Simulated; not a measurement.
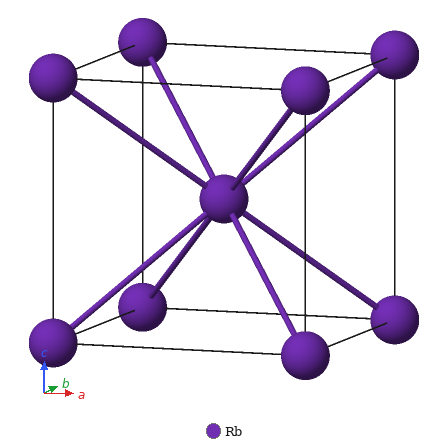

System: Rb, space group Im-3m (No. 229). The picture shows the conventional cell.

The given structure:
```yaml
crystal:
  lattice:
    - [-2.80600, 2.80600, 2.80600]
    - [2.80600, -2.80600, 2.80600]
    - [2.80600, 2.80600, -2.80600]
  atoms:
    - { symbol: Rb, position: [0.00000, 0.00000, 0.00000] }
```

How it was computed, with an electronic-structure code: periodic Kohn-Sham DFT of a crystal at fixed atoms, scaled to the stated factor times the given cell; pressure positive in compression. Level: PBEsol.

| setting | value |
| --- | --- |
| method | all-electron PAW |
| relativity | scalar |
| k mesh | 8×8×8 |
| occupations | Fermi–Dirac |
| smearing width | 0.05 eV |
| nucleus | Gaussian |

V(given) is 88.37 Å³/atom.

Predict the pressure against V/V(given). The V/V(given) takes the values 0.94, 0.96, 0.98, 0.99, 1.00, 1.01, 1.02, 1.04, 1.06.

The pressure falls from 0.133 GPa at V/V(given) 0.94 to −0.198 GPa at 1.06, and changes sign near 0.98. The volume at zero pressure from a fit of the pressures is 86.6 Å³/atom. The bulk modulus from that fit is 2.93 GPa.

| V/V(given) | pressure (GPa) |
| --- | --- |
| 0.94 | 0.133 |
| 0.96 | 0.064 |
| 0.98 | 0.001 |
| 0.99 | −0.028 |
| 1.00 | −0.056 |
| 1.01 | −0.082 |
| 1.02 | −0.108 |
| 1.04 | −0.155 |
| 1.06 | −0.198 |

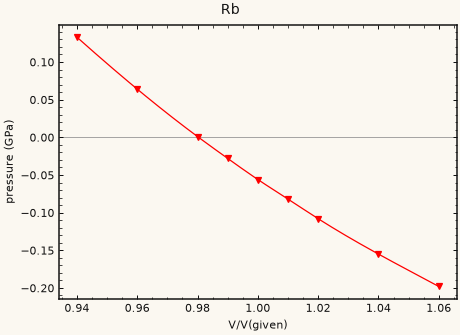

Cost: 9 timed runs behind this took 2.5 to 5.4 s of wall time each (median 2.7 s), on one thread of Arm Neoverse V1. Launch command: `dft run input.yaml --threads 1 --pin off --max-ram 3072MiB --backend cpu --events-out ev --progress --plain --runs-dir out`. The hosts were shared, and the program was a development build.
